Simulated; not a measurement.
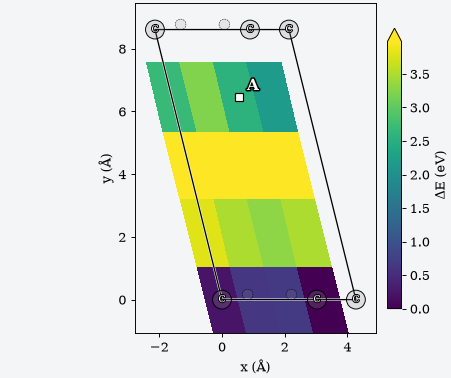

S on a C(111) slab cut from the P6/mmm phase, its upper half relaxed before the scan (20 atoms of substrate and one adsorbate in a 2 × 1 cell). S is moved over the surface cell; relaxed at each place: the height of the adsorbate's atoms; substrate rigid; the origin of the map has the adsorbate above C17. Places are given modulo a cell vector. The map is drawn in real space over the plane of the surface. Grid: 4 × 4 points. Places are given in fractions of the 1 × 1 surface cell. Energies: eV, counted from the lowest grid point. At some places the adsorbate sinks to or below the level of the top layer. The calculation used DFT PBE, scalar-relativistic, plane waves, PAW. Settings: cutoff 420 eV, k-mesh 4×3×1, gaussian smearing 0.1 eV, no spin polarisation.

In the figure: one coloured cell a grid point, labelled circles for the atoms of the top layer and small ones for the second layer, the outline of one cell of the plane, one colour for all values above the top of the scale, the point A.

**Which way does the force act at A, and how strong is it?**

A, at (2/4, 3/4) of the cell vectors, is not a stationary point. The computed force is 2.6 eV/Å in the plane, pointing up in the picture (components 0.7 and 2.5 eV/Å).

PAW datasets: the set soft_1.

The run behind this (21 atoms in its input) needed 24 min of wall time on 4 threads of Arm Neoverse V2. Launch command: `dft run input.yaml --threads 4 --pin off --max-ram 12288MiB --backend cpu --events-out ev --progress --plain --runs-dir out`. The host was shared, so the time is rough. The program was a development build.
